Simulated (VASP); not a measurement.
Geometry relaxation of SiO$_{2}$ (part 5 of 5)

SiO$_{2}$ (P3₁21, 9 atoms in the cell); Kohn-Sham DFT of a periodic cell, r2SCAN, VASP PAW PBE potentials, recommended, no spin polarisation (VASP 6.6.1); cutoff 600 eV, 6×6×5 k-mesh, Gaussian smearing of 0.03 eV. The structure derives from an entry of the Crystallography Open Database.

Geometry of the input (Å; fractional positions):
```
4.9158  0.0000  0.0000
-2.4579  4.2572  0.0000
0.0000  0.0000  5.4091
Si 0.5303  0.0000  0.3333
Si 0.0000  0.5303  0.6667
Si 0.4697  0.4697  0.0000
O  0.1462  0.4142  0.8810
O  0.5858  0.7320  0.2143
O  0.2680  0.8538  0.5477
O  0.4142  0.1462  0.1190
O  0.7320  0.5858  0.7857
O  0.8538  0.2680  0.4523
```

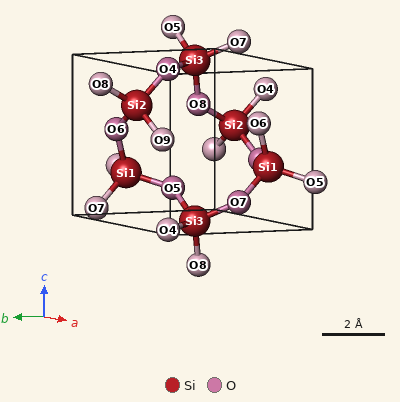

Figure 1. The geometry at step 18 of the log (ball-and-stick view of the cell of the calculation, seen at an oblique angle; neighbours outside the cell are drawn fainter; atoms are numbered from 1 in the order of the input).

### Parts of OUTCAR, continued
```
 k-point     1 :       0.0000    0.0000    0.0000
  band No.  band energies     occupation
      1     -18.9851      2.00000
      2     -17.3245      2.00000
      3     -17.3245      2.00000
      4     -16.6510      2.00000
      5     -16.6510      2.00000
      6     -16.5260      2.00000
      7      -6.4131      2.00000
      8      -6.4131      2.00000
      9      -4.0002      2.00000
     10      -3.7523      2.00000
     11      -3.5822      2.00000
     12      -3.5822      2.00000
     13      -1.5539      2.00000
     14      -1.5539      2.00000
     15      -1.0266      2.00000
     16      -0.8598      2.00000
     17       0.1767      2.00000
     18       0.1767      2.00000
     19       0.3930      2.00000
     20       0.4629      2.00000
     21       0.5253      2.00000
     22       0.5253      2.00000
     23       1.4376      2.00000
     24       1.4376      2.00000
     25       8.6661      0.00000
     26      11.8797      0.00000
     27      11.8797      0.00000
     28      13.1871      0.00000
     29      13.1871      0.00000

 k-point     2 :       0.1667    0.0000    0.0000
  band No.  band energies     occupation
      1     -18.8878      2.00000
      2     -17.3973      2.00000
      3     -17.3081      2.00000
      4     -16.6973      2.00000
      5     -16.6733      2.00000
      6     -16.5505      2.00000
      7      -6.4691      2.00000
      8      -6.2575      2.00000
      9      -3.9520      2.00000
     10      -3.7578      2.00000
     11      -3.7127      2.00000
     12      -3.4571      2.00000
     13      -1.6901      2.00000
     14      -1.4828      2.00000
     15      -1.0423      2.00000
     16      -0.6966      2.00000
     17      -0.0183      2.00000
     18       0.1754      2.00000
     19       0.3324      2.00000
     20       0.4149      2.00000
     21       0.5151      2.00000
     22       0.6090      2.00000
     23       1.4266      2.00000
     24       1.4796      2.00000
     25       9.1579      0.00000
     26      12.0547      0.00000
     27      12.0831      0.00000
     28      12.8647      0.00000
     29      13.1553      0.00000

 k-point     3 :       0.3333    0.0000    0.0000
  band No.  band energies     occupation
      1     -18.6259      2.00000
      2     -17.6463      2.00000
      3     -17.2724      2.00000
      4     -16.7630      2.00000
      5     -16.7038      2.00000
      6     -16.6043      2.00000
      7      -6.5755      2.00000
      8      -5.9134      2.00000
      9      -4.0456      2.00000
     10      -3.8756      2.00000
     11      -3.7172      2.00000
     12      -3.0970      2.00000
     13      -1.7972      2.00000
     14      -1.3438      2.00000
     15      -1.1409      2.00000
     16      -0.7031      2.00000
     17      -0.4364      2.00000
     18      -0.0425      2.00000
     19       0.3192      2.00000
     20       0.4460      2.00000
     21       0.6285      2.00000
     22       0.8695      2.00000
     23       1.3684      2.00000
     24       1.5523      2.00000
     25      10.3016      0.00000
     26      12.1773      0.00000
     27      12.3417      0.00000
     28      12.5663      0.00000
     29      13.1898      0.00000

 k-point     4 :       0.5000    0.0000    0.0000
  band No.  band energies     occupation
      1     -18.3948      2.00000
      2     -17.8865      2.00000
      3     -17.2531      2.00000
      4     -16.7812      2.00000
      5     -16.7074      2.00000
      6     -16.6421      2.00000
      7      -6.6262      2.00000
      8      -5.7188      2.00000
      9      -4.1783      2.00000
     10      -3.8274      2.00000
     11      -3.7470      2.00000
     12      -2.8613      2.00000
     13      -1.7319      2.00000
     14      -1.4182      2.00000
     15      -1.3188      2.00000
     16      -0.7786      2.00000
     17      -0.4496      2.00000
     18      -0.2035      2.00000
     19       0.2701      2.00000
     20       0.5162      2.00000
     21       0.7101      2.00000
     22       1.0443      2.00000
     23       1.2864      2.00000
     24       1.5826      2.00000
     25      11.2756      0.00000
     26      11.9415      0.00000
     27      12.2342      0.00000
     28      12.2431      0.00000
     29      13.6122      0.00000

 k-point     5 :       0.1667    0.1667    0.0000
  band No.  band energies     occupation
      1     -18.7056      2.00000
      2     -17.5544      2.00000
      3     -17.2952      2.00000
      4     -16.7458      2.00000
      5     -16.7038      2.00000
      6     -16.5859      2.00000
      7      -6.5566      2.00000
      8      -5.9820      2.00000
      9      -4.0908      2.00000
     10      -3.8882      2.00000
     11      -3.6041      2.00000
     12      -3.2178      2.00000
     13      -1.7329      2.00000
     14      -1.4778      2.00000
     15      -1.0002      2.00000
     16      -0.6093      2.00000
     17      -0.5172      2.00000
     18       0.1985      2.00000
     19       0.2390      2.00000
     20       0.3824      2.00000
     21       0.6103      2.00000
     22       0.7889      2.00000
     23       1.3898      2.00000
     24       1.5418      2.00000
     25       9.9610      0.00000
     26      12.2438      0.00000
     27      12.3055      0.00000
     28      12.7413      0.00000
     29      13.0137      0.00000

 [... the levels of 18 k-points are left out ...]

 k-point    24 :       0.1667    0.1667    0.4000
  band No.  band energies     occupation
      1     -18.4300      2.00000
      2     -18.0764      2.00000
      3     -17.0200      2.00000
      4     -16.7658      2.00000
      5     -16.6850      2.00000
      6     -16.6437      2.00000
      7      -6.8543      2.00000
      8      -5.2095      2.00000
      9      -4.6271      2.00000
     10      -3.7301      2.00000
     11      -3.5302      2.00000
     12      -3.1702      2.00000
     13      -1.7496      2.00000
     14      -1.4378      2.00000
     15      -1.0528      2.00000
     16      -0.7398      2.00000
     17      -0.3253      2.00000
     18       0.0882      2.00000
     19       0.3522      2.00000
     20       0.4665      2.00000
     21       0.5341      2.00000
     22       0.7781      2.00000
     23       1.1747      2.00000
     24       1.4095      2.00000
     25      10.9832      0.00000
     26      11.7819      0.00000
     27      12.0791      0.00000
     28      12.7050      0.00000
     29      13.0921      0.00000

 [... further k-points ...]

------------------------ aborting loop because EDIFF is reached ----------------------------------------

  FORCE on cell =-STRESS in cart. coord.  units (eV):
  Direction    XX          YY          ZZ          XY          YZ          ZX
  --------------------------------------------------------------------------------------
  -------------------------------------------------------------------------------------
  Total        3.8526642      3.8526642      3.8381307      0.0000000     -0.0000000      0.0000000
  in kB       61.1569681     61.1569681     60.9262640      0.0000000     -0.0000000      0.0000000
  external PRESSURE =      -0.3199333 kB  Pullay stress =      61.4000000 kB

 VOLUME and BASIS-vectors are now :
 -----------------------------------------------------------------------------
  energy-cutoff  :      600.00
  volume of cell :      100.93
      direct lattice vectors                 reciprocal lattice vectors
     4.703813648  0.000000000  0.000000000     0.212593456  0.122740889 -0.000000000
    -2.351906824  4.073622114 -0.000000000    -0.000000000  0.245481778 -0.000000000
    -0.000000000  0.000000000  5.267383628    -0.000000000  0.000000000  0.189847573

 POSITION                                       TOTAL-FORCE (eV/Angst)
 -----------------------------------------------------------------------------------
      2.57865      0.00000      1.75579         0.006101     -0.000000      0.000000
     -1.28933      2.23318      3.51159        -0.003051      0.005284     -0.000000
      1.06258      1.84044     -0.00000        -0.003051     -0.005284      0.000000
     -0.44308      1.63870      4.74980        -0.000282      0.004125      0.005498
      1.15429      2.87055      1.23821        -0.003431     -0.002307      0.005498
     -0.71121      3.63799      2.99401         0.003714     -0.001818      0.005498
      1.64070      0.43563      0.51758         0.003714      0.001818     -0.005498
      1.90882      2.43492      4.02917        -0.000282     -0.004125     -0.005498
      3.50620      1.20307      2.27338        -0.003431      0.002307     -0.005498
 -----------------------------------------------------------------------------------
    total drift:                               -0.000004     -0.000007     -0.000000

  FREE ENERGIE OF THE ION-ELECTRON SYSTEM (eV)
  ---------------------------------------------------
  free  energy   TOTEN  =       -89.2500075637 eV

  energy  without entropy=      -89.2500075637  energy(sigma->0) =      -89.25000756

  enthalpy is  TOTEN    =       -85.3820332118 eV   P V=        3.8679743518

 reached required accuracy - stopping structural energy minimisation
```

### CONTCAR
```
SiO2
   1.00000000000000
     4.7038136477989525    0.0000000000000000    0.0000000000000000
    -2.3519068238994763    4.0736221136089927   -0.0000000000000000
    -0.0000000000000000    0.0000000000000000    5.2673836276867734
  Si              O
     3     6
Direct
     0.5482043948031702    0.0000000000000000    0.3333333332999970
     0.0000000000000108    0.5482043948031919    0.6666666667000030
     0.4517956051968189    0.4517956051968081    0.0000000000000000
     0.1069395201729805    0.4022716895657279    0.9017383505679780
     0.5977283104342380    0.7046678306072168    0.2350716838679751
     0.2953321693927819    0.8930604798270549    0.5684050172679810
     0.4022716895657270    0.1069395201729451    0.0982616494320220
     0.7046678306072527    0.5977283104342724    0.7649283161320249
     0.8930604798270204    0.2953321693927828    0.4315949827320191

  0.00000000E+00  0.00000000E+00  0.00000000E+00
  0.00000000E+00  0.00000000E+00  0.00000000E+00
  0.00000000E+00  0.00000000E+00  0.00000000E+00
  0.00000000E+00  0.00000000E+00  0.00000000E+00
  0.00000000E+00  0.00000000E+00  0.00000000E+00
  0.00000000E+00  0.00000000E+00  0.00000000E+00
  0.00000000E+00  0.00000000E+00  0.00000000E+00
  0.00000000E+00  0.00000000E+00  0.00000000E+00
  0.00000000E+00  0.00000000E+00  0.00000000E+00
```

### Trajectory as extended XYZ (Å, eV, eV/Å), 10 of the 33 frames kept, from step=0 to step=32
```
9
Lattice="4.9158 0.0000 0.0000 -2.4579 4.2572 0.0000 0.0000 0.0000 5.4091" Properties=species:S:1:pos:R:3:forces:R:3 step=0 energy=-89.45092
Si    2.6068    0.0000    1.8030    0.0153   0.0000   0.0000
Si   -1.3034    2.2576    3.6061   -0.0077   0.0133   0.0000
Si    1.1545    1.9996    0.0000   -0.0077  -0.0133   0.0000
O    -0.2994    1.7633    4.7654   -0.0524  -0.0907   0.0490
O     1.0805    3.1163    1.1594    0.1047   0.0000   0.0490
O    -0.7811    3.6348    2.9624   -0.0524   0.0907   0.0490
O     1.6768    0.6224    0.6437   -0.0524  -0.0907  -0.0490
O     2.1585    2.4939    4.2497   -0.0524   0.0907  -0.0490
O     3.5384    1.1409    2.4467    0.1047   0.0000  -0.0490
9
Lattice="4.8234 0.0000 0.0000 -2.4117 4.1772 -0.0000 -0.0000 0.0000 5.3180" Properties=species:S:1:pos:R:3:forces:R:3 step=4 energy=-89.33982
Si    2.5636    0.0000    1.7727    0.2574   0.0000   0.0000
Si   -1.2818    2.2202    3.5454   -0.1287   0.2229   0.0000
Si    1.1299    1.9571    0.0000   -0.1287  -0.2229   0.0000
O    -0.3300    1.6790    4.7182   -0.1765   0.1816   0.0876
O     1.1226    3.0520    1.1729   -0.0690  -0.2437   0.0876
O    -0.7927    3.6235    2.9455    0.2455   0.0621   0.0876
O     1.6191    0.5538    0.5998    0.2455  -0.0621  -0.0876
O     2.0818    2.4982    4.1452   -0.1765  -0.1816  -0.0876
O     3.5344    1.1253    2.3725   -0.0690   0.2437  -0.0876
9
Lattice="4.7254 0.0000 -0.0000 -2.3627 4.0923 -0.0000 -0.0000 0.0000 5.2924" Properties=species:S:1:pos:R:3:forces:R:3 step=7 energy=-89.24496
Si    0.2088    4.0923    1.7641   -0.6955   0.0000   0.0000
Si   -1.2858    2.2270    3.5283    0.3478  -0.6023   0.0000
Si    1.0769    1.8653    5.2924    0.3478   0.6023   0.0000
O    -0.3957    1.6367    4.7454   -0.7082   0.1418  -0.3056
O     1.1431    2.9313    1.2172    0.2313  -0.6843  -0.3056
O    -0.7474    3.6166    2.9813    0.4769   0.5425  -0.3056
O     1.6152    0.4757    0.5470    0.4769  -0.5425   0.3056
O     1.9670    2.4556    4.0753   -0.7082  -0.1418   0.3056
O     3.5058    1.1610    2.3111    0.2313   0.6843   0.3056
9
Lattice="4.6749 0.0000 -0.0000 -2.3375 4.0486 -0.0000 -0.0000 0.0000 5.2699" Properties=species:S:1:pos:R:3:forces:R:3 step=11 energy=-89.19771
Si    2.5744    0.0000    1.7566   -0.2092   0.0000   0.0000
Si   -1.2872    2.2295    3.5133    0.1046  -0.1812   0.0000
Si    1.0503    1.8191    0.0000    0.1046   0.1812   0.0000
O    -0.4519    1.6157    4.7544   -0.1262   0.0854  -0.0661
O     1.1642    2.8494    1.2411   -0.0109  -0.1520  -0.0661
O    -0.7123    3.6321    2.9977    0.1371   0.0666  -0.0661
O     1.6252    0.4165    0.5155    0.1371  -0.0666   0.0661
O     1.8856    2.4329    4.0288   -0.1262  -0.0854   0.0661
O     3.5016    1.1992    2.2722   -0.0109   0.1520   0.0661
9
Lattice="4.6898 0.0000 -0.0000 -2.3449 4.0615 -0.0000 -0.0000 0.0000 5.2726" Properties=species:S:1:pos:R:3:forces:R:3 step=14 energy=-89.22715
Si    2.5733    0.0000    1.7575    0.0072   0.0000   0.0000
Si   -1.2866    2.2285    3.5151   -0.0036   0.0062   0.0000
Si    1.0583    1.8330    0.0000   -0.0036  -0.0062   0.0000
O    -0.4439    1.6230    4.7501   -0.0061   0.0720   0.0495
O     1.1613    2.8656    1.2351   -0.0593  -0.0413   0.0495
O    -0.7174    3.6345    2.9926    0.0654  -0.0307   0.0495
O     1.6275    0.4270    0.5224    0.0654   0.0307  -0.0495
O     1.9010    2.4385    4.0375   -0.0061  -0.0720  -0.0495
O     3.5062    1.1959    2.2800   -0.0593   0.0413  -0.0495
9
Lattice="4.7007 0.0000 -0.0000 -2.3504 4.0710 -0.0000 -0.0000 0.0000 5.2804" Properties=species:S:1:pos:R:3:forces:R:3 step=18 energy=-89.25302
Si    2.5779    0.0000    1.7601   -0.0225   0.0000   0.0000
Si   -1.2889    2.2325    3.5203    0.0112  -0.0195   0.0000
Si    1.0614    1.8385    0.0000    0.0112   0.0195   0.0000
O    -0.4436    1.6327    4.7595    0.0025   0.0659  -0.0172
O     1.1582    2.8704    1.2392   -0.0583  -0.0308  -0.0172
O    -0.7146    3.6388    2.9993    0.0558  -0.0351  -0.0172
O     1.6358    0.4322    0.5210    0.0558   0.0351   0.0172
O     1.9067    2.4382    4.0413    0.0025  -0.0659   0.0172
O     3.5086    1.2005    2.2811   -0.0583   0.0308   0.0172
9
Lattice="4.7038 0.0000 0.0000 -2.3519 4.0736 -0.0000 -0.0000 0.0000 5.2770" Properties=species:S:1:pos:R:3:forces:R:3 step=21 energy=-89.25678
Si    2.5779    0.0000    1.7590    0.0253   0.0000   0.0000
Si   -1.2889    2.2325    3.5180   -0.0127   0.0219   0.0000
Si    1.0630    1.8411    0.0000   -0.0127  -0.0219   0.0000
O    -0.4430    1.6399    4.7575    0.0221  -0.0017   0.0115
O     1.1532    2.8701    1.2395   -0.0096   0.0200   0.0115
O    -0.7102    3.6373    2.9985   -0.0125  -0.0183   0.0115
O     1.6417    0.4363    0.5196   -0.0125   0.0183  -0.0115
O     1.9089    2.4337    4.0376    0.0221   0.0017  -0.0115
O     3.5051    1.2036    2.2786   -0.0096  -0.0200  -0.0115
9
Lattice="4.7022 0.0000 0.0000 -2.3511 4.0722 -0.0000 -0.0000 0.0000 5.2746" Properties=species:S:1:pos:R:3:forces:R:3 step=25 energy=-89.25250
Si    2.5775    0.0000    1.7582   -0.0116   0.0000   0.0000
Si   -1.2888    2.2322    3.5164    0.0058  -0.0100   0.0000
Si    1.0624    1.8401    0.0000    0.0058   0.0100   0.0000
O    -0.4425    1.6391    4.7554   -0.0129  -0.0052   0.0000
O     1.1529    2.8695    1.2390    0.0110  -0.0086   0.0000
O    -0.7104    3.6359    2.9972    0.0019   0.0138   0.0000
O     1.6407    0.4363    0.5192    0.0019  -0.0138   0.0000
O     1.9087    2.4332    4.0355   -0.0129   0.0052   0.0000
O     3.5040    1.2027    2.2773    0.0110   0.0086   0.0000
9
Lattice="4.7022 0.0000 0.0000 -2.3511 4.0722 -0.0000 -0.0000 0.0000 5.2690" Properties=species:S:1:pos:R:3:forces:R:3 step=28 energy=-89.24844
Si    2.5773    0.0000    1.7563    0.0310   0.0000   0.0000
Si   -1.2886    2.2320    3.5127   -0.0155   0.0268   0.0000
Si    1.0625    1.8402    0.0000   -0.0155  -0.0268   0.0000
O    -0.4428    1.6387    4.7505    0.0107  -0.0118   0.0293
O     1.1534    2.8694    1.2378    0.0048   0.0151   0.0293
O    -0.7106    3.6364    2.9942   -0.0155  -0.0034   0.0293
O     1.6405    0.4358    0.5185   -0.0155   0.0034  -0.0293
O     1.9083    2.4336    4.0312    0.0107   0.0118  -0.0293
O     3.5045    1.2028    2.2749    0.0048  -0.0151  -0.0293
9
Lattice="4.7038 0.0000 0.0000 -2.3519 4.0736 -0.0000 -0.0000 0.0000 5.2674" Properties=species:S:1:pos:R:3:forces:R:3 step=32 energy=-89.25001
Si    2.5787    0.0000    1.7558    0.0061   0.0000   0.0000
Si   -1.2893    2.2332    3.5116   -0.0031   0.0053   0.0000
Si    1.0626    1.8404    0.0000   -0.0031  -0.0053   0.0000
O    -0.4431    1.6387    4.7498   -0.0003   0.0041   0.0055
O     1.1543    2.8706    1.2382   -0.0034  -0.0023   0.0055
O    -0.7112    3.6380    2.9940    0.0037  -0.0018   0.0055
O     1.6407    0.4356    0.5176    0.0037   0.0018  -0.0055
O     1.9088    2.4349    4.0292   -0.0003  -0.0041  -0.0055
O     3.5062    1.2031    2.2734   -0.0034   0.0023  -0.0055
```

Timing: the r2SCAN cell relaxation behind this (9 atoms in its input) took 22 min of wall time on 4 MPI ranks of Intel Xeon 6975P-C (Granite Rapids). The command was `mpirun -np 4 vasp_std > vasp.out`. The host was shared with other jobs.
